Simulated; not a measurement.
# Al$_{16}$HO$_{24}$ (cell with a defect): what the fields show

Input file:

```
crystal:
  lattice:
    - [-4.7738611789, -2.7561900367, 4.3382851438]
    - [4.7738611789, -2.7561900367, 4.3382851438]
    - [0.0, 5.5123800734, 4.3382851438]
  atoms:
    - { symbol: Al, position: [0.1479209717, 0.1479209717, 0.1479209717], spin: 0.111 }
    - { symbol: Al, position: [0.6479209717, 0.6479209717, 0.1479209717] }
    - { symbol: Al, position: [0.6479209717, 0.1479209717, 0.6479209717] }
    - { symbol: Al, position: [0.1479209717, 0.6479209717, 0.6479209717] }
    - { symbol: Al, position: [0.3520790283, 0.3520790283, 0.3520790283] }
    - { symbol: Al, position: [0.8520790283, 0.8520790283, 0.3520790283] }
    - { symbol: Al, position: [0.8520790283, 0.3520790283, 0.8520790283] }
    - { symbol: Al, position: [0.3520790283, 0.8520790283, 0.8520790283] }
    - { symbol: Al, position: [0.6479209717, 0.6479209717, 0.6479209717] }
    - { symbol: Al, position: [0.1479209717, 0.1479209717, 0.6479209717] }
    - { symbol: Al, position: [0.1479209717, 0.6479209717, 0.1479209717] }
    - { symbol: Al, position: [0.6479209717, 0.1479209717, 0.1479209717] }
    - { symbol: Al, position: [0.8520790283, 0.8520790283, 0.8520790283], spin: 0.111 }
    - { symbol: Al, position: [0.3520790283, 0.3520790283, 0.8520790283] }
    - { symbol: Al, position: [0.3520790283, 0.8520790283, 0.3520790283] }
    - { symbol: Al, position: [0.8520790283, 0.3520790283, 0.3520790283] }
    - { symbol: O, position: [0.4029299272, 0.5970700728, 0.75] }
    - { symbol: O, position: [0.9029299272, 0.0970700728, 0.75], spin: 0.111 }
    - { symbol: O, position: [0.9029299272, 0.5970700728, 0.25] }
    - { symbol: O, position: [0.4029299272, 0.0970700728, 0.25] }
    - { symbol: O, position: [0.4029299272, 0.25, 0.5970700728] }
    - { symbol: O, position: [0.9029299272, 0.75, 0.5970700728] }
    - { symbol: O, position: [0.9029299272, 0.25, 0.0970700728], spin: 0.111 }
    - { symbol: O, position: [0.4029299272, 0.75, 0.0970700728] }
    - { symbol: O, position: [0.5970700728, 0.75, 0.4029299272] }
    - { symbol: O, position: [0.0970700728, 0.25, 0.4029299272] }
    - { symbol: O, position: [0.0970700728, 0.75, 0.9029299272], spin: 0.111 }
    - { symbol: O, position: [0.5970700728, 0.25, 0.9029299272] }
    - { symbol: O, position: [0.75, 0.4029299272, 0.5970700728] }
    - { symbol: O, position: [0.25, 0.9029299272, 0.5970700728] }
    - { symbol: O, position: [0.25, 0.4029299272, 0.0970700728] }
    - { symbol: O, position: [0.75, 0.9029299272, 0.0970700728], spin: 0.111 }
    - { symbol: O, position: [0.25, 0.5970700728, 0.4029299272] }
    - { symbol: O, position: [0.75, 0.0970700728, 0.4029299272] }
    - { symbol: O, position: [0.75, 0.5970700728, 0.9029299272] }
    - { symbol: O, position: [0.25, 0.0970700728, 0.9029299272], spin: 0.111 }
    - { symbol: O, position: [0.5970700728, 0.4029299272, 0.25] }
    - { symbol: O, position: [0.0970700728, 0.9029299272, 0.25], spin: 0.111 }
    - { symbol: O, position: [0.0970700728, 0.4029299272, 0.75] }
    - { symbol: O, position: [0.5970700728, 0.9029299272, 0.75] }
    - { symbol: H, position: [0.0, 0.0, 0.0], spin: 0.111 }
  host:
    lattice:
      - [2.3869305895, 1.3780950184, 4.3382851438]
      - [-2.3869305895, 1.3780950184, 4.3382851438]
      - [0.0, -2.7561900367, 4.3382851438]
    atoms:
      - { symbol: Al, position: [0.1479209717, 0.1479209717, 0.1479209717] }
      - { symbol: Al, position: [0.3520790283, 0.3520790283, 0.3520790283] }
      - { symbol: Al, position: [0.6479209717, 0.6479209717, 0.6479209717] }
      - { symbol: Al, position: [0.8520790283, 0.8520790283, 0.8520790283] }
      - { symbol: O, position: [0.9441401456, 0.5558598544, 0.25] }
      - { symbol: O, position: [0.4441401456, 0.75, 0.0558598544] }
      - { symbol: O, position: [0.5558598544, 0.25, 0.9441401456] }
      - { symbol: O, position: [0.25, 0.9441401456, 0.5558598544] }
      - { symbol: O, position: [0.75, 0.0558598544, 0.4441401456] }
      - { symbol: O, position: [0.0558598544, 0.4441401456, 0.75] }
basis:
  ecutwfc: 420
  xc_grid: 2
kpoints:
  mp_grid: { grid: [2, 2, 2], shift: [0.5, 0.5, 0.5] }
hamiltonian:
  xc: pbesol
scf:
  occupations: { method: gaussian, width: 0.01 }
output:
  forces: true
  stress: false
  eigenvalues: true
  populations: true
  charged_corrections:
    defect_position: [0.0, 0.0, 0.0]
    epsilon: [[9.717, 0.0, 0.0], [0.0, 9.717, 0.0], [0.0, 0.0, 11.8055]]
  write_density: true
  write_potential: true
  elf: true
  volumetric_format: npy
magnetization:
  spin_polarized: true
relax:
  adjacent_minimum: "off"
  f_tol: 0.025
  max_steps: 45
```

Command:

```sh
dft run input.yaml --threads 4 --pin off --max-ram 10240MiB --backend cpu --events-out ev --progress --plain --runs-dir out
```

The fields are those of the run's last geometry, not of the input's.

Spin-polarised.

All numbers below come from an electronic-structure code, DFT PBEsol, scalar-relativistic, plane waves, PAW.

In a PAW calculation such maps are meaningful between the atoms, not at the nuclei.

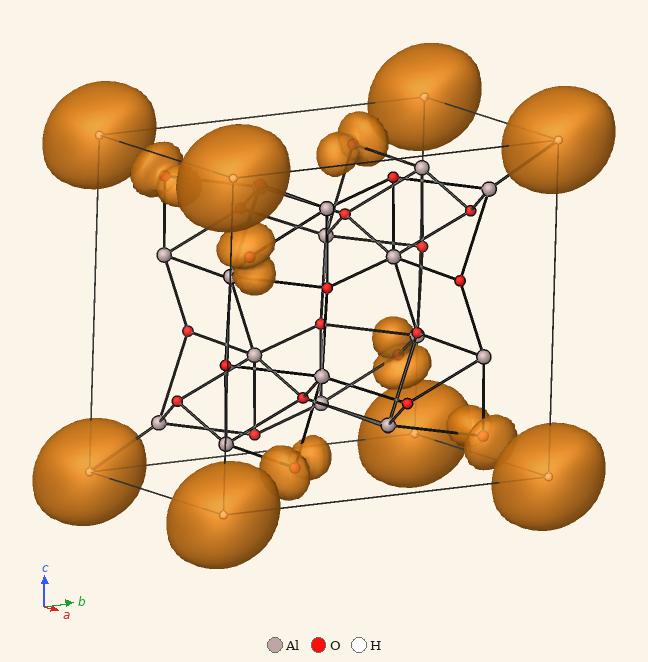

Figure 1. Isosurfaces of the spin density (up minus down) at +0.015 (orange) and −0.015 e/Å³ (purple), seen slightly off an axis. Sticks mark near contacts.

**Where is the spin, and how is it ordered?**

The largest spin moments sit on H: +0.5 μB in one cell of 41 atoms, with smaller moments on other sites: O (up to +0.05 μB): with much of the spin spread outside that site. The cell of the calculation (41 atoms) carries 1.0 μB of net spin moment. Only one sign reaches the isovalue.

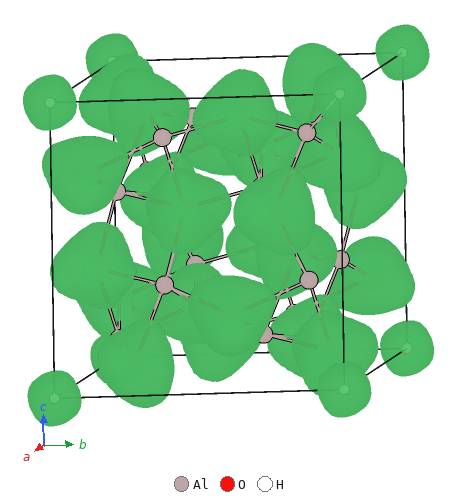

Figure 2. Isosurface of the ELF at 0.65 (green), seen slightly off an axis. Only the valence region is drawn (cores and ρ < 0.01 e/Å³ removed). Sticks mark near contacts.

**Describe the localisation domains.**

The surface consists of one region around a hydrogen nucleus and 24 regions on O in which the atom's valence shell and bonds are merged, counted in one cell of 41 atoms. Any copies at cell faces, edges or corners count once.


Al–O (1.86 Å): the ELF peaks at about 0.85 in the valence shell of O, 0.7 Å from its nucleus, and is about 0.80 at the midpoint. Al–H (1.92 Å): the ELF climbs to about 1 towards the hydrogen.

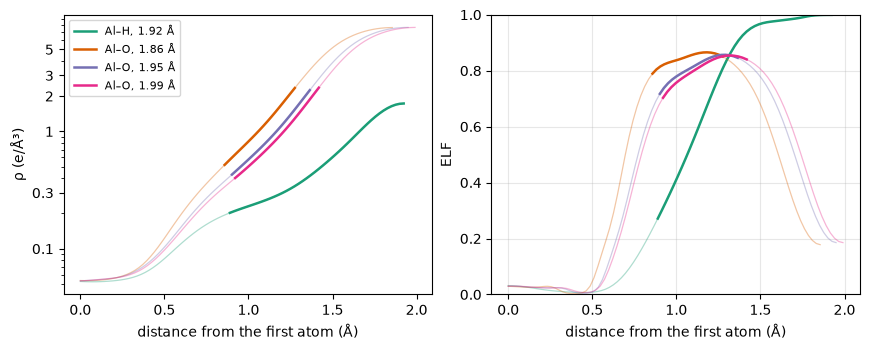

Figure 3. Valence electron density and electron localisation function along straight lines between neighbouring atoms. Thin, pale parts lie inside the atomic spheres.

**What can be read from the curves?**

Al–H (1.92 Å): ρ at the midpoint is about 0.22 e/Å³; the ELF climbs to about 1 towards the hydrogen.
Al–O (1.86 Å): ρ at the midpoint is about 0.65 e/Å³; the ELF peaks at about 0.85 in the valence shell of O, 0.7 Å from its nucleus, and is about 0.80 at the midpoint.
Al–O (1.95 Å): the density is about 0.53 e/Å³ at the midpoint; the ELF peaks at about 0.85 in the valence shell of O, 0.7 Å from its nucleus, and is about 0.75 at the midpoint.
Al–O (1.99 Å): ρ is about 0.5 e/Å³ halfway; the ELF peaks at about 0.85 in the valence shell of O, 0.7 Å from its nucleus, and is about 0.75 at the midpoint.

**Metal or insulator at this level of theory?**

It is gapped, with a Kohn–Sham gap of 1.9 eV on the k-point mesh, an upper bound to the gap of this method.

Time and hardware: the PBEsol relaxation behind this (41 atoms in its input) took 24 s of wall time on 4 threads of Intel Xeon Platinum 8259CL (Skylake/Cascade Lake), with a peak memory of 1.2 GiB. The machine was shared, and the program was a development build.
